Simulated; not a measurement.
# In2S3: what the fields show

Input

```
crystal:
  lattice:
    - [3.2686742924, 1.8871699826, 5.8235183445]
    - [-3.2686742924, 1.8871699826, 5.8235183445]
    - [0.0, -3.7743399652, 5.8235183445]
  atoms:
    - { symbol: In, position: [0.3555288778, 0.3555288778, 0.3555288778] }
    - { symbol: In, position: [0.1444711222, 0.1444711222, 0.1444711222] }
    - { symbol: In, position: [0.6444711222, 0.6444711222, 0.6444711222] }
    - { symbol: In, position: [0.8555288778, 0.8555288778, 0.8555288778] }
    - { symbol: S, position: [0.5479355951, 0.9520644049, 0.25] }
    - { symbol: S, position: [0.25, 0.5479355951, 0.9520644049] }
    - { symbol: S, position: [0.9520644049, 0.25, 0.5479355951] }
    - { symbol: S, position: [0.4520644049, 0.0479355951, 0.75] }
    - { symbol: S, position: [0.75, 0.4520644049, 0.0479355951] }
    - { symbol: S, position: [0.0479355951, 0.75, 0.4520644049] }
basis:
  ecutwfc: 420
kpoints:
  mp_grid: { grid: [6, 6, 6] }
hamiltonian:
  xc: pbe
scf:
  occupations: { method: gaussian, width: 0.01 }
output:
  forces: true
  stress: true
  eigenvalues: true
  write_density: true
  write_potential: true
  elf: true
  volumetric_format: npy
relax:
  adjacent_minimum: "off"
  f_tol: 0.01
  max_steps: 30
  cell: { stress_tol: 0.1, fix: [volume] }
```

Run with:

```sh
dft run input.yaml --threads 2 --pin off --max-ram 5120MiB --backend cpu --events-out ev --progress --plain --runs-dir out
```

Below, planes, directions and counts refer to the conventional cell (a = 6.55 Å, b = 6.55 Å, c = 17.40 Å, α = 90.00°, β = 90.00°, γ = 120.00°).

The fields are those of the relaxed geometry.

Space group R-3c; changed on purpose from its base cell (volume × 0.94, shape and atoms relaxed); computed pressure about 5 GPa in this cell.

Theory: DFT PBE, scalar-relativistic, plane waves, PAW.

In a PAW calculation such maps are meaningful between the atoms, not at the nuclei.

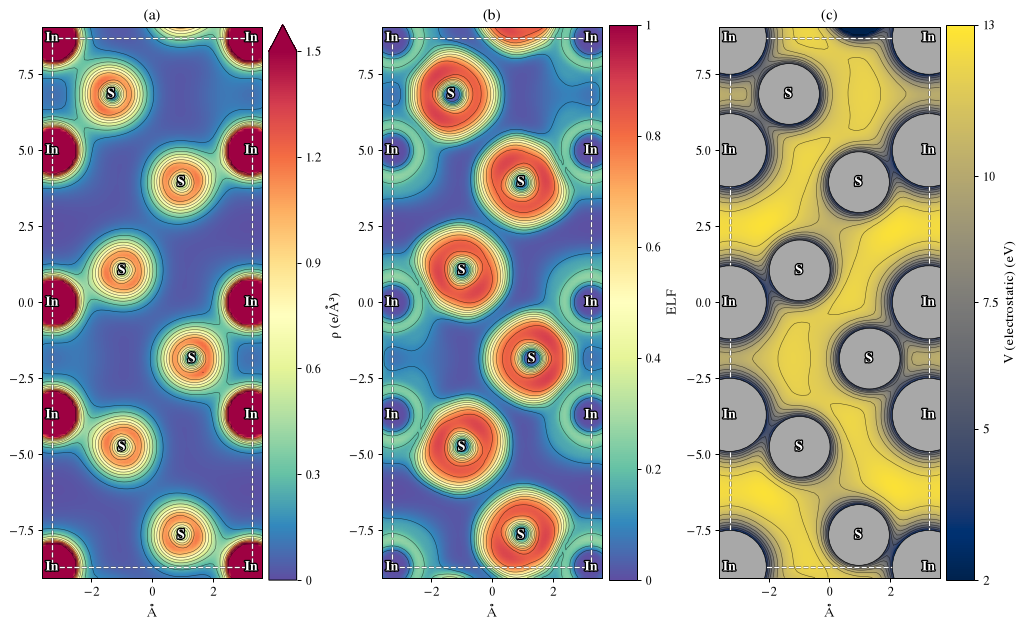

Figure 1. (a) valence pseudo-density; (b) ELF; (c) electrostatic potential energy of an electron on the (100) plane of the conventional cell. Grey discs cover the atomic cores in the potential map.

Q: What does the map show?

A:
- The section cuts through In and S sites.
- In–S (2.54 Å): ρ at the midpoint is about 0.43 e/Å³; the ELF peaks at about 0.90 in the valence shell of S, 0.8 Å from its nucleus, and is about 0.45 at the midpoint.
- In–S (2.69 Å): ρ is about 0.32 e/Å³ halfway; the ELF peaks at about 0.90 in the valence shell of S, 0.8 Å from its nucleus, and drops to about 0.15 between the two atoms.
- Between the atoms the lowest density in this plane is 0.01 e/Å³.
- Outside the cores the potential energy rises away from the atoms and is highest about 2.0 Å from the nearest atoms; its zero is arbitrary.

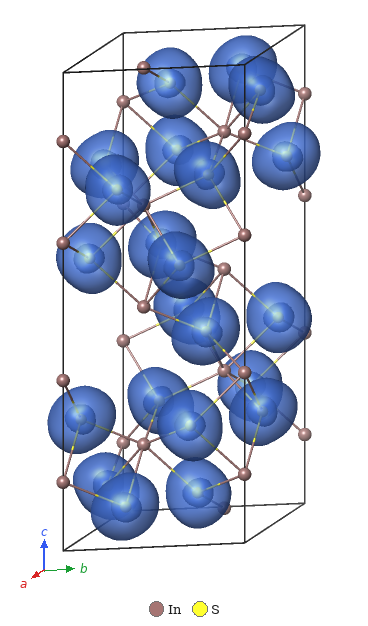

Figure 2. Isosurface of the ELF at 0.7 (blue), seen slightly off an axis. Core shells and regions of very low density are left out. Sticks mark near contacts.

Q: Describe the localisation domains.

A: The surface consists of 18 regions wrapped around S (the valence shell of each), counted in one cell of 30 atoms. Any copies at cell faces, edges or corners count once.

Q: Does the calculation give a band gap?

A: It is gapped, with a Kohn–Sham gap of 0.69 eV at the computed k-points (the band edges may lie off the mesh, which would make the gap smaller).

Run time: the PBE fixed-volume relaxation behind this (10 atoms in its input) took 82 s on 2 threads of Arm Neoverse V1, with a peak memory of 0.68 GiB. The host was shared with other jobs. The program was a development build.
